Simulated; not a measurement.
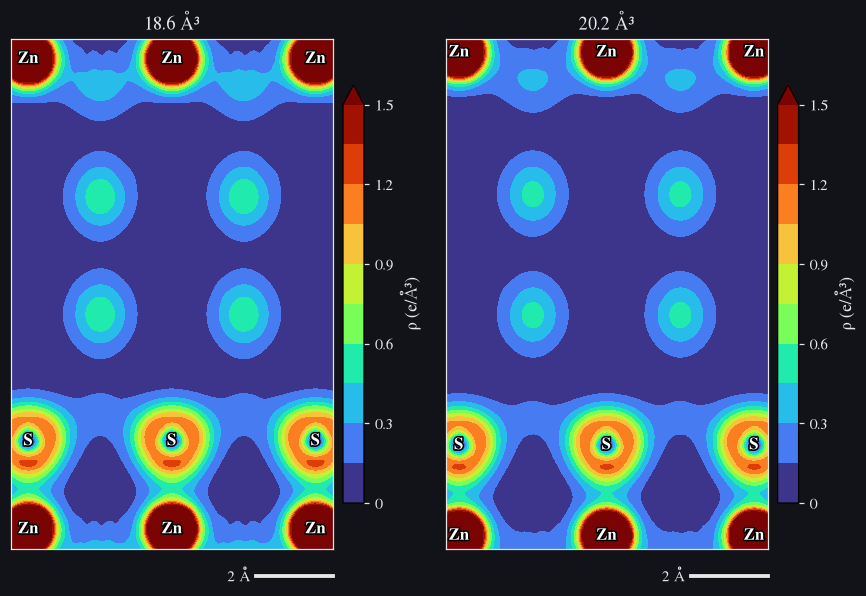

ZnS. The valence charge density (pseudo) of cells scaled evenly to different volumes (given per atom above each panel), on the (100) plane of each (indices in the axes of the cell below), at one length scale and on one colour scale.

Level of theory: Kohn-Sham DFT of a periodic cell, SVWN5, built-in PAW.

Core electrons are frozen (PAW), and the valence fields are smoothed inside the atomic spheres.

The largest cell:

```
Zn S
1.0
     3.84802    0.00000    0.00000
    -1.92401    3.33248    0.00000
     0.00000    0.00000   12.60292
Zn S
4 4
Direct
  0.66667 0.33333 0.75000
  0.33333 0.66667 0.25000
  0.00000 0.00000 0.50000
  0.00000 0.00000 0.00000
  0.66667 0.33333 0.93750
  0.33333 0.66667 0.43750
  0.00000 0.00000 0.68750
  0.00000 0.00000 0.18750
```

| volume (Å³/atom) | Zn–S contact in the plane (Å) | ρ at its midpoint (e/Å³) | pressure (GPa) | gap on the mesh (eV) | 
| --- | --- | --- | --- | --- |
| 18.62 | 2.300 | 0.529 | −0.2 | 2.16 | 
| 19.01 | 2.316 | ? | ? | ? | 
| 20.20 | 2.363 | 0.476 | −6.0 | 1.79 | 

Question: Estimate the missing row, and compare with the calculation.

Answer: Over the known rows ln ρ falls by 1.68 per Å of Zn–S distance (the line through the two), which gives 0.515 e/Å³ at 2.316 Å; the calculation gives 0.513 e/Å³. For the pressure, a straight line in volume between the neighbouring rows gives −1.6 GPa; the calculation gives −2.0, lower because pressure rises ever faster on compression. For the gap on the mesh, a straight line in volume between the neighbouring rows gives 2.07 eV; the calculation gives 2.06.

Timing: 3 timed runs behind this (SVWN5 single point; inputs of 8 atoms) took 8.4 to 8.7 s of wall time each, on 2 threads of Arm Neoverse V2. Launch command: `dft run input.yaml --threads 2 --pin off --max-ram 5120MiB --backend cpu --events-out ev --progress --plain --runs-dir out`. The hosts were shared with other jobs. The program was a development build.
